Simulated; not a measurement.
**BiTe₂: single-point calculation**

- system: BiTe₂ (slab, 6 atoms in the cell)
- method: DFT LDA, scalar-relativistic, plane waves, PAW, no spin polarisation

The structure derives from an entry of the Crystallography Open Database. It belongs to a series of runs on one base structure; here: functional: lda. Figures and captions count atoms from 1; the log counts them from 0 in places.

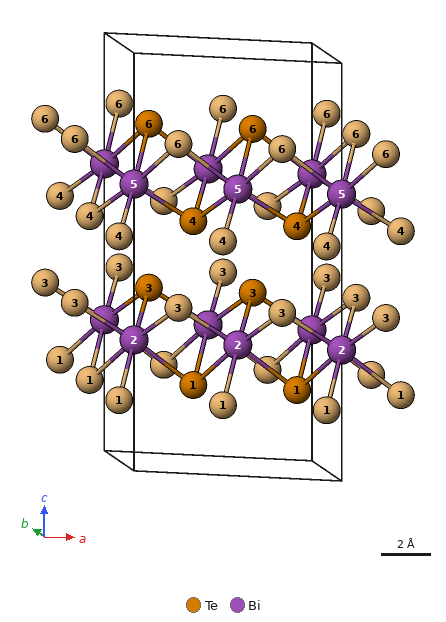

*The structure (ball-and-stick view of the 2 × 1 repeat of the cell, with the vacuum cut short, seen slightly off an axis; neighbours outside the cell are drawn fainter; atoms are numbered from 1 in the order of the input). An atom can appear more than once, as a periodic image.*

Near neighbours in the periodic cell (some may lie outside the picture): Te has 3 Bi at 3.09 to 3.29 Å; Bi has 6 Te at 3.09 to 3.29 Å.

## The input
```yaml
crystal:
  lattice:
    - [4.4465494044, 0.0, 0.0]
    - [-2.2232747022, 3.8508247434, 0.0]
    - [0.0, 0.0, 25.7228911982]
  atoms:
    - { symbol: Te, position: [0.6666666667, 0.3333333333, 0.2915690908] }
    - { symbol: Bi, position: [0.0, 0.0, 0.3714493614] }
    - { symbol: Te, position: [0.3333333333, 0.6666666667, 0.438262779] }
    - { symbol: Te, position: [0.6666666667, 0.3333333333, 0.561737221] }
    - { symbol: Bi, position: [0.0, 0.0, 0.6285506386] }
    - { symbol: Te, position: [0.3333333333, 0.6666666667, 0.7084309092] }
basis:
  ecutwfc: 420
kpoints:
  mp_grid: { grid: [9, 9, 1] }
hamiltonian:
  xc: lda
scf:
  occupations: { method: gaussian, width: 0.05 }
output:
  forces: true
  stress: true
  eigenvalues: true
  write_density: true
  write_potential: true
  elf: true
  volumetric_format: npy
efield:
  axis: 3
  dipole_correction: true
  ramp_width: 0.04
```

Launched with:
```bash
dft run input.yaml --threads 1 --pin off --max-ram 2560MiB --backend cpu --events-out ev --progress --plain --runs-dir out
```

## What the program printed
```
Engine: dft, x86_64-unknown-linux-gnu
Pseudopotentials: kind: paw
Pseudopotential: Te, paw, valence charge 16, recommended cutoff 420 eV (normal), Te.paw
Pseudopotential: Bi, paw, valence charge 15, recommended cutoff 420 eV (normal), Bi.paw
Functional definition: SPW92
  exchange = slater_x
  correlation = pw_c
Crystal: 6 atoms, lattice volume = 440.450 Å³
Basis set: ecut = 420 eV, 8695 PW (Γ)
Bands: 57, of which v1, the nominal top of the filled ones, is band 47 counted from 1 (46 counted from 0)
Symmetry: 6 space group operations
k-points: 12 of 81 (time reversal used)
Non-local potential: Te, projectors of the file, l = 0: 2, l = 1: 2, l = 2: 2, l = 3: 2
Non-local potential: Bi, projectors of the file, l = 0: 2, l = 1: 2, l = 2: 2, l = 3: 2
PAW form: soft (Blöchl's): semilocal exchange-correlation on the pseudo side does not see the compensation charge
PAW frozen core: Te, regenerated for the run's functional, and the local potential with it (the file was generated under x = pbe(κ = 0.804, μ = 0.2195149727645171), c = pbe(β = 0.06672455060314922))
PAW frozen core: Bi, regenerated for the run's functional, and the local potential with it (the file was generated under x = pbe(κ = 0.804, μ = 0.2195149727645171), c = pbe(β = 0.06672455060314922))
PAW one-centre angular grid: Te, 590 points (default); XC on 64 Gauss nodes
PAW one-centre angular grid: Bi, 590 points (default); XC on 64 Gauss nodes
Initial density: superposition of atomic densities (neutral atoms: chi_scale 0, normalization atom), corrected by the library's trained network
Initial wavefunctions: pseudopotential atomic-orbital guess
Functional: x = slater, c = lda
SCF iter   1: F=—  HF=-51479.325251 eV  |F-HF|=—  |Δ(HF+E_count)|=         —  Δρ=3.17e-3  dr2=3.17e-1  ethr=1.77e-3  p=0.000 e·Å  D=2.93e-14 V/Å  ΔV_dip=-0.00 eV  dr2_dipole=1.23e-6  V_vac-E_F(+/−)=5.73/5.73 eV  ⟨swp⟩=8.8  Hψ=3023  notcnv=0  defer=17
efield: sawtooth ramp at fractional position 0.9800 (placed from the atoms, in the widest stretch of the axis that holds none; the zero of the levels goes with the place), width 0.0400; the density the first Hamiltonian is built on has a dipole p = 0.000 e·Å; the dipole correction subtracts the counter field D = 2.93e-14 V/Å, which shifts the + side's vacuum level by -0.00 eV against the − side's; the planar-averaged density in the ramp window peaks in size at 5.8e-6 e/Å³
preconditioner: auto → LDOS  [metal: Δε(μ)=0.038 eV  Ē_g=7.992 eV  σ=0.050 eV  W_gap=0.41  n_scr=82 (ndim 8)  ℏωp=10.3 eV  f_vac=0.460  D(μ)=11.13/eV (n_scr^D=82)  β→1.0]
SCF iter   2: F=—  HF=-51479.312451 eV  |F-HF|=—  |Δ(HF+E_count)|=   1.28e-2  Δρ=1.18e-3  dr2=6.83e-2  ethr=3.38e-4  p=0.000 e·Å  D=2.65e-6 V/Å  ΔV_dip=-0.00 eV  dr2_dipole=1.27e-6  V_vac-E_F(+/−)=5.94/5.94 eV  ⟨swp⟩=2.0  Hψ=875  notcnv=0  defer=28
SCF iter   3: F=—  HF=-51479.310016 eV  |F-HF|=—  |Δ(HF+E_count)|=   2.44e-3  Δρ=9.53e-4  dr2=2.54e-2  ethr=7.26e-5  p=0.000 e·Å  D=5.84e-6 V/Å  ΔV_dip=-0.00 eV  dr2_dipole=1.28e-7  V_vac-E_F(+/−)=5.98/5.98 eV  ⟨swp⟩=2.7  Hψ=915  notcnv=0  defer=28
SCF iter   4: F=—  HF=-51479.307833 eV  |F-HF|=—  |Δ(HF+E_count)|=   2.18e-3  Δρ=3.72e-4  dr2=2.05e-3  ethr=2.70e-5  p=0.000 e·Å  D=3.69e-6 V/Å  ΔV_dip=-0.00 eV  dr2_dipole=2.23e-9  V_vac-E_F(+/−)=6.01/6.01 eV  ⟨swp⟩=2.6  Hψ=1156  notcnv=0  defer=28
SCF iter   5: F=—  HF=-51479.307567 eV  |F-HF|=—  |Δ(HF+E_count)|=   2.66e-4  Δρ=1.34e-4  dr2=2.96e-4  ethr=2.18e-6  p=0.000 e·Å  D=1.46e-6 V/Å  ΔV_dip=-0.00 eV  dr2_dipole=3.63e-9  V_vac-E_F(+/−)=6.01/6.01 eV  ⟨swp⟩=2.8  Hψ=1221  notcnv=0  defer=28
SCF iter   6: F=—  HF=-51479.307544 eV  |F-HF|=—  |Δ(HF+E_count)|=   2.25e-5  Δρ=3.36e-5  dr2=6.35e-6  ethr=3.15e-7  p=0.000 e·Å  D=5.79e-7 V/Å  ΔV_dip=-0.00 eV  dr2_dipole=2.12e-11  V_vac-E_F(+/−)=6.00/6.00 eV  ⟨swp⟩=2.2  Hψ=1214  notcnv=0  defer=28
SCF iter   7: F=—  HF=-51479.307659 eV  |F-HF|=—  |Δ(HF+E_count)|=   1.15e-4  Δρ=1.15e-5  dr2=1.20e-6  ethr=6.76e-9  p=0.000 e·Å  D=3.26e-7 V/Å  ΔV_dip=-0.00 eV  dr2_dipole=4.91e-10  V_vac-E_F(+/−)=6.00/6.00 eV  ⟨swp⟩=2.1  Hψ=1222  notcnv=0  defer=28
SCF iter   8: F=—  HF=-51479.307659 eV  |F-HF|=—  |Δ(HF+E_count)|=   2.55e-7  Δρ=4.68e-6  dr2=1.48e-7  ethr=1.28e-9  p=0.000 e·Å  D=1.23e-7 V/Å  ΔV_dip=-0.00 eV  dr2_dipole=2.59e-10  V_vac-E_F(+/−)=6.00/6.00 eV  ⟨swp⟩=2.0  Hψ=1218  notcnv=0  defer=28
SCF iter   9: F=-51479.307659 eV  HF=-51479.307659 eV  |F-HF|=7.77e-9  |Δ(HF+E_count)|=   1.20e-8  Δρ=1.71e-6  dr2=1.50e-8  ethr=1.06e-10  p=0.000 e·Å  D=5.43e-8 V/Å  ΔV_dip=-0.00 eV  dr2_dipole=1.02e-10  V_vac-E_F(+/−)=6.00/6.00 eV  ⟨swp⟩=20.9  Hψ=5864  notcnv=0
SCF 1 converged in 9 iterations: F = -51479.307659 eV  dr2 = 1.50e-8
  greatest PAW one-centre occupation: 0.999 electrons in one spin orbital (limit 2), on the Te atom at site 2 (counted from 0), in its partial waves of l = 2
```

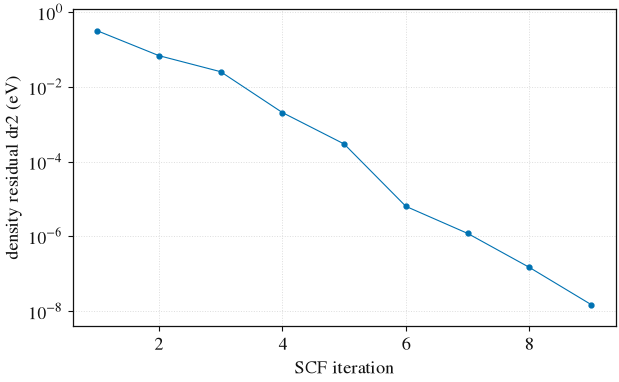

*Convergence of the self-consistent field: density residual dr2 against the SCF iteration.*

The residual falls at every step.

```
WARN: The output density's exchange-correlation potential varies sharply where the density is thin. Do not read a vacuum level from v_tot or v_xc, or from such a field of the output density. On a cell that repeats whose density bears no net charge and no dipole along the vacuum's axis use v_es (v_loc + v_h of the components); under efield.dipole_correction with no amplitude use v_es + v_field, which holds any external_charges[].barrier, or the levels of the report's work_function block, which leave it out; under a non-zero efield.amplitude the vacuum is tilted and has no level; on a cell that repeats and bears such a dipole with no correction it is tilted too, and efield.dipole_correction with no amplitude gives each side of its ramp a level where efield: is served; in a cell that repeats whose density bears a net charge (total_charge, or a fill off its count) it is curved and has none; of a slab under crystal.periodic whose density bears no net charge use v_es, which has a level on each side, short of where the two are joined; of another it falls or rises all the way out and has none; of a slab beside external_charges read slab_vacuum_level instead, which it has where they leave it neutral. The grid or the basis barely resolves most such structure, and the values can differ between equally converged runs; as a rule a tighter scf.convergence.dr2_threshold does not remove it. Where the density itself ripples (under the LDA too) a higher basis.ecutwfc lessens it. The files hold the spikes' plane waves up to the density's cutoff. Files: v_tot_of_output_density and the like, and their columns of v_z.tsv (output.write_potential); v_xc_of_output_density and the like, and their columns of v_comp_z.tsv (output.write_potential_components). Measured: with its Gaussian average of σ = 0.25 Å subtracted twice, the exchange-correlation potential is over 0.1 eV at 171 of the grid points where the equally averaged density (valence and model cores) is under 1e-3 e/Å³, and 0.302 eV at the most among them, at an averaged density of 3.0e-5 e/Å³. The input density's (outcome.potential() and, of a run that writes arrays, v_tot and v_xc) is over 0.1 eV, so measured, at 171 points of its own thin density, 0.303 eV at the most. See output.write_potential in the manual, Limitations
SCF converged after 9 iterations
Free energy (F): -51479.307659 eV
Harris-Foulkes:  -51479.307659 eV  (|F-HF|=7.77e-9)
Internal energy: -51479.294023 eV  (E = F + TS)
E sigma→0 (E₀):  -51479.300841 eV
Entropy (-TS):   -0.013636 eV (-2.273 meV/atom)
Fermi energy:    0.541160 eV
Dipole field:    D = -0.000009 V/Å  (p = -0.000022 e·Å, saw-weighted, corrected)
Work function:   Φ+ = 6.0000 eV   Φ− = 5.9997 eV
Levels:          The Fermi level and band energies are counted from a zero that moves with the ramp; work functions are not
--- Per-component energies (eV) ---
  E_band       = -1990.581917
  E_kinetic    = 1323.082967
  E_local      = -57163.538948  (includes V_loc(G=0)·N_el)
  E_nonlocal   = -89.581440
  E_hartree    = 28374.792039
  E_xc         = -790.690799
  E_vxc        = -701.102537  (∫ρ·V_xc dr)
  E_paw        = -38745.594535  (= ΣΔE_a)
  E_vpaw       = -2109.016262  (= ΣTr[D̂ρ^β])
  E_aug_tail   = -0.001838  (compensation charges beyond the density's cutoff)
  E_efield     = 0.000000  (sawtooth field / dipole correction)
  E_vefield    = 0.000000  (∫n·V_field dr)
  E_ewald      = 15609.533656
  E_core_change = 2.704875  (= ΣΔE_core)
  E_smearing   = -0.013636  (= −TS)
  E_closure    = -0.000000  (closes the sum)
  Σ components = -51479.307659   (vs F -51479.307659, Δ=0.00e0)
--- Forces (eV/Å), atoms counted from 1 ---
  atom   1  Te     0.00000000     0.00000000     0.80136256
  atom   2  Bi    -0.00000000     0.00000000    -0.79095358
  atom   3  Te     0.00000000    -0.00000000     0.37790315
  atom   4  Te    -0.00000000     0.00000000    -0.37789871
  atom   5  Bi     0.00000000    -0.00000000     0.79094654
  atom   6  Te    -0.00000000    -0.00000000    -0.80136075
  max |Σ_I F_I| component: 7.91e-7 eV/Å
--- Stress (GPa, compression-positive) ---
       -2.853426       0.000000      -0.000000
        0.000000      -2.853426      -0.000000
       -0.000000       0.000000      -1.659968
  P = ⅓ Tr σ = -2.4556 GPa (-24.556 kbar)
--- Band table (eV; the first three rows and the last of 12) ---
  k-point 0: bands = ["-35.5406", "-35.5406", "-35.5391", "-35.5391", "-35.5386", "-35.5385", "-35.5339", "-35.5339", "-35.5336", "-35.5336", "-35.2176", "-35.2176", "-35.2176", "-35.2176", "-35.1761", "-35.1761", "-35.1761", "-35.1761", "-35.1609", "-35.1608", "-21.9335", "-21.9335", "-21.9335", "-21.9335", "-21.9200", "-21.9199", "-21.9188", "-21.9188", "-21.9188", "-21.9188", "-11.7883", "-11.6983", "-9.7045", "-9.5533", "-7.6779", "-7.4038", "-1.2060", "-0.5285", "-0.5285", "-0.4672", "-0.4325", "-0.4325", "-0.2587", "0.5848", "0.5848", "0.6501", "0.6501", "0.6997", "1.9831", "2.1164", "2.5540", "2.5540", "2.7459", "2.7459", "5.8433", "5.9752", "6.4905"]
  k-point 1: bands = ["-35.5406", "-35.5406", "-35.5393", "-35.5391", "-35.5385", "-35.5385", "-35.5339", "-35.5338", "-35.5336", "-35.5335", "-35.2176", "-35.2175", "-35.2175", "-35.2174", "-35.1762", "-35.1761", "-35.1761", "-35.1761", "-35.1608", "-35.1608", "-21.9343", "-21.9343", "-21.9324", "-21.9324", "-21.9196", "-21.9196", "-21.9190", "-21.9190", "-21.9187", "-21.9187", "-11.6909", "-11.6022", "-9.6537", "-9.5078", "-7.7620", "-7.5233", "-1.5638", "-1.1737", "-0.9548", "-0.7638", "-0.6370", "-0.3685", "-0.0501", "0.1495", "0.5632", "0.5815", "0.6652", "0.8030", "2.2932", "2.5084", "2.7222", "2.7607", "2.9248", "2.9716", "6.0264", "6.1100", "6.4378"]
  k-point 2: bands = ["-35.5406", "-35.5406", "-35.5395", "-35.5391", "-35.5383", "-35.5382", "-35.5339", "-35.5336", "-35.5335", "-35.5333", "-35.2175", "-35.2175", "-35.2172", "-35.2172", "-35.1762", "-35.1762", "-35.1762", "-35.1761", "-35.1607", "-35.1607", "-21.9366", "-21.9366", "-21.9298", "-21.9298", "-21.9210", "-21.9210", "-21.9182", "-21.9182", "-21.9169", "-21.9169", "-11.4066", "-11.3226", "-9.5243", "-9.3953", "-8.0273", "-7.8715", "-2.3490", "-1.9142", "-1.3254", "-1.1922", "-1.0427", "-0.9409", "-0.4782", "0.2027", "0.3156", "0.4841", "0.6128", "0.6570", "2.4041", "2.8372", "3.0578", "3.3131", "3.4223", "3.7933", "5.7633", "6.0425", "6.4053"]
  k-point 11: bands = ["-35.5409", "-35.5401", "-35.5401", "-35.5392", "-35.5378", "-35.5378", "-35.5334", "-35.5332", "-35.5332", "-35.5331", "-35.2170", "-35.2170", "-35.2170", "-35.2170", "-35.1763", "-35.1763", "-35.1763", "-35.1763", "-35.1603", "-35.1603", "-21.9363", "-21.9363", "-21.9318", "-21.9318", "-21.9192", "-21.9192", "-21.9189", "-21.9189", "-21.9130", "-21.9130", "-9.8493", "-9.8434", "-9.6507", "-9.6507", "-9.0801", "-9.0801", "-2.8869", "-2.8869", "-2.4852", "-2.2989", "-2.2989", "-2.2531", "-0.4467", "-0.4467", "0.0538", "0.1113", "0.1113", "0.4813", "3.2489", "3.2489", "3.8182", "4.0549", "4.0549", "4.3022", "6.5103", "7.2691", "7.2691"]
```

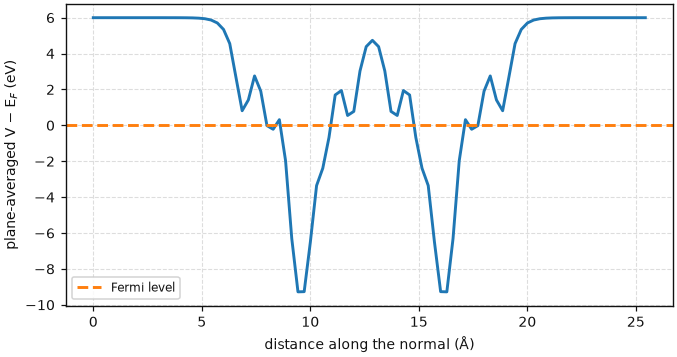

*Plane average of the electrostatic potential energy of an electron across the cell, from the Fermi level.*

The vacuum level lies 6.00 eV above the Fermi level.

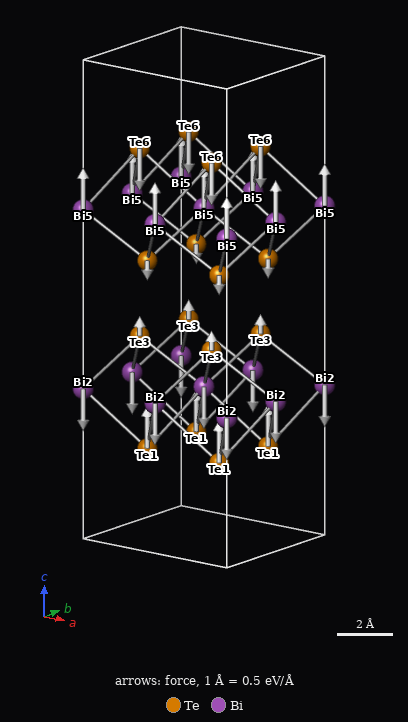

*Forces on the atoms as white arrows (ball-and-stick view of the 2 × 2 repeat of the cell, with the vacuum cut short, seen slightly off an axis; atoms are numbered from 1 in the order of the input).*

The largest act on Te1, Te6 (0.80 eV/Å); Bi2, Bi5 (0.79 eV/Å); Te3, Te4 (0.38 eV/Å). The geometry is not a stationary point of this energy.

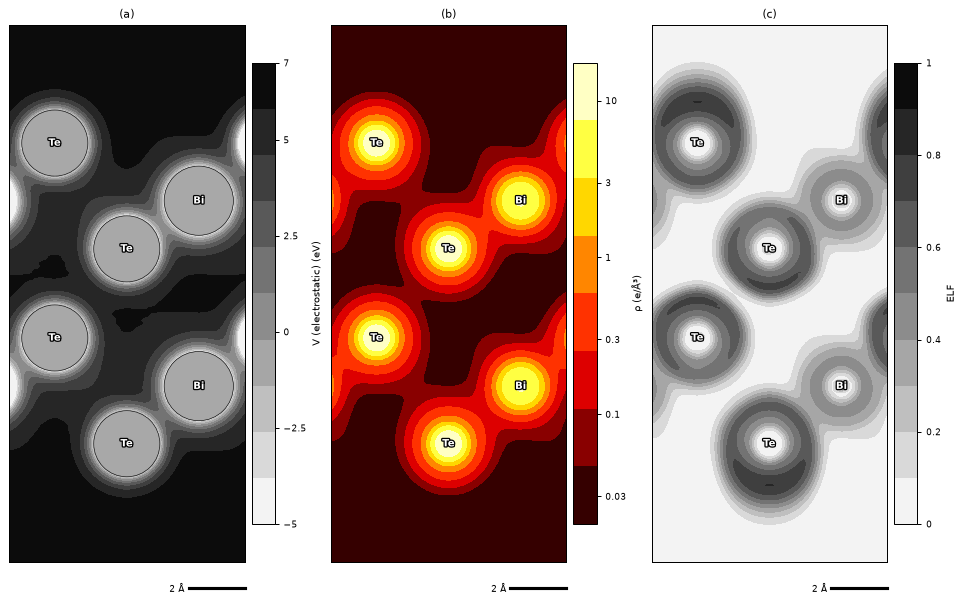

*(a) electrostatic potential energy of an electron; (b) valence electron density; (c) electron localisation function on the (110) plane of the calculation cell, a cut from vacuum to vacuum. Grey discs, where drawn, cover atomic cores.*

Bi–Te (3.09 Å): ρ at the midpoint is about 0.27 e/Å³; the ELF peaks at about 0.65 in the valence shell of Te, 1.3 Å from its nucleus, and drops to about 0.35 between the two atoms. Bi–Te (3.29 Å): ρ at the midpoint is about 0.2 e/Å³; the ELF peaks at about 0.65 in the valence shell of Te, 1.3 Å from its nucleus, and drops to about 0.35 between the two atoms. The density dies away to nearly zero in the vacuum. The strong features right at Bi lie inside the PAW spheres (semicore, d or f shells) and say nothing about bonding. The plotted fields are those of the smooth pseudo-waves, so they aren't physical inside the PAW spheres.

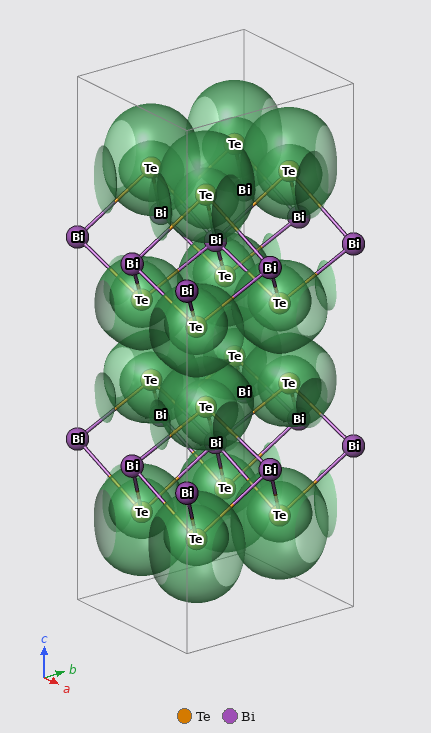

*Isosurface of the ELF at 0.55 (green), seen slightly off an axis. Only the valence region is drawn (cores and ρ < 0.01 e/Å³ removed). Sticks mark near contacts.*

Values along some short contacts: Bi–Te (3.09 Å): the ELF peaks at about 0.65 in the valence shell of Te, 1.3 Å from its nucleus, and drops to about 0.35 between the two atoms. Bi–Te (3.29 Å): the ELF peaks at about 0.65 in the valence shell of Te, 1.3 Å from its nucleus, and drops to about 0.35 between the two atoms.

## Key numbers

| quantity | value |
| --- | --- |
| outcome | converged |
| electrons treated | 94 |
| free energy | −51479.3077 eV |
| work function, top face | 6.00 eV |
| work function, bottom face | 6.00 eV |
| Fermi energy | 0.541 eV |
| gap on the k-point mesh | none (metallic) |
| work function (upper face) | 6.00 eV |
| largest force (length of the vector) | 0.801 eV/Å |
| hardware | 1 thread of Intel Xeon @ 2.70GHz, 189 GiB of memory available, shared host |
| wall time | 37 s |
| peak memory | 0.63 GiB |

## Remarks

The program warns: the exchange-correlation potential is rough where the density is thin. Spin–orbit coupling is left out, which matters for Bi.
